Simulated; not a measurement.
The structure in question:

```
Sb Al O
1.0
     8.69614    0.00000    0.00000
    -4.34807    7.53108    0.00000
     0.00000    0.00000   23.67263
Sb Al O
8 8 2
Direct
  0.16667 0.83333 0.35859
  0.16667 0.33333 0.35859
  0.66667 0.83333 0.35859
  0.66667 0.33333 0.35859
  0.34559 0.67280 0.51536
  0.30307 0.15154 0.51334
  0.84460 0.68139 0.51280
  0.84460 0.16320 0.51280
  0.33333 0.16667 0.39608
  0.33333 0.66667 0.39608
  0.83333 0.16667 0.39608
  0.83333 0.66667 0.39608
  0.50583 0.01698 0.53361
  0.50583 0.48885 0.53361
  0.97851 0.98926 0.56885
  0.00299 0.50150 0.53312
  0.84920 0.92460 0.63345
  0.04326 0.02163 0.64141
```

### Before looking at a picture, describe the arrangement of atoms.

Its composition is Al₄Sb₄O. Content of the cell: 8 Al, 8 Sb, 2 O (Z = 2). Numbers of contacts at bonding distance: Al 3 to 5 (mean 3.8), Sb 3 to 4 (mean 3.5) and O 2.

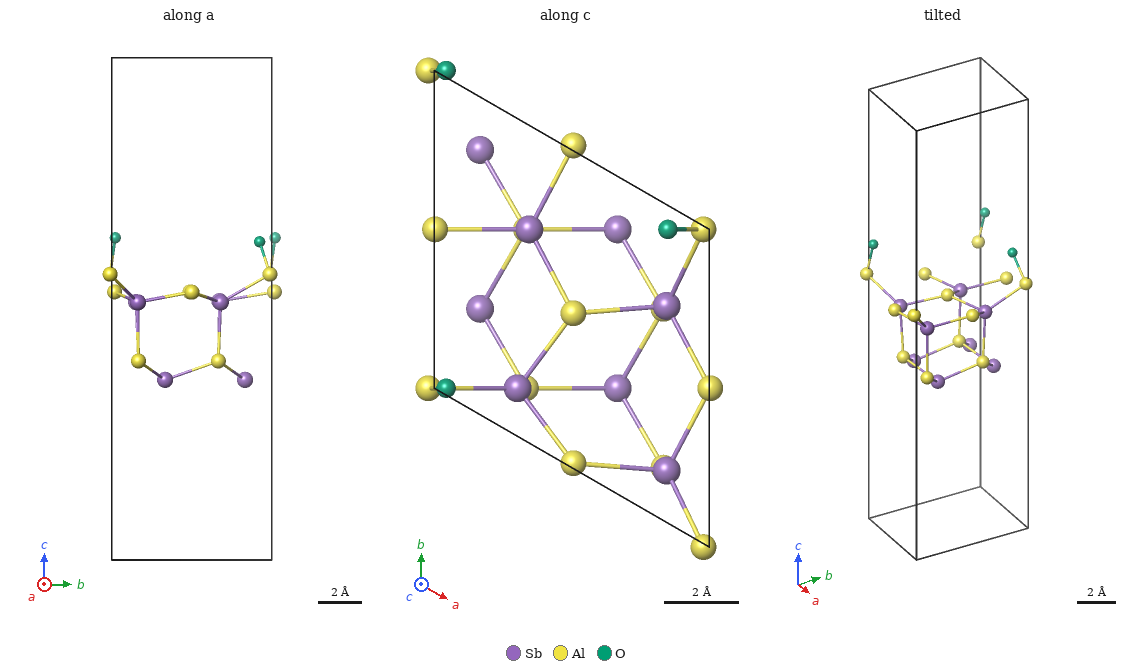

The crystal in a ball-and-stick representation, seen along the a axis, along the c axis and slightly off an axis. The edges of the simulation cell are marked.

It goes back to a structure based on an entry of the Crystallography Open Database, from which, or from its relaxed cell, a slab was cut and an adsorbate added. The atoms were relaxed in a fixed cell with the program, DFT PBE+D3(BJ), scalar-relativistic, plane waves, PAW, but for eight held in place.

Timing: the PBE+D3(BJ) relaxation behind this (18 atoms in its input) took 9.3 min (wall time) on 4 threads of Arm Neoverse V1, with a peak memory of 3.2 GiB. The command was `dft run input.yaml --threads 4 --pin off --max-ram 10240MiB --backend cpu --events-out ev --progress --plain --runs-dir out`. The host was shared, so the time is rough. The program was a development build.
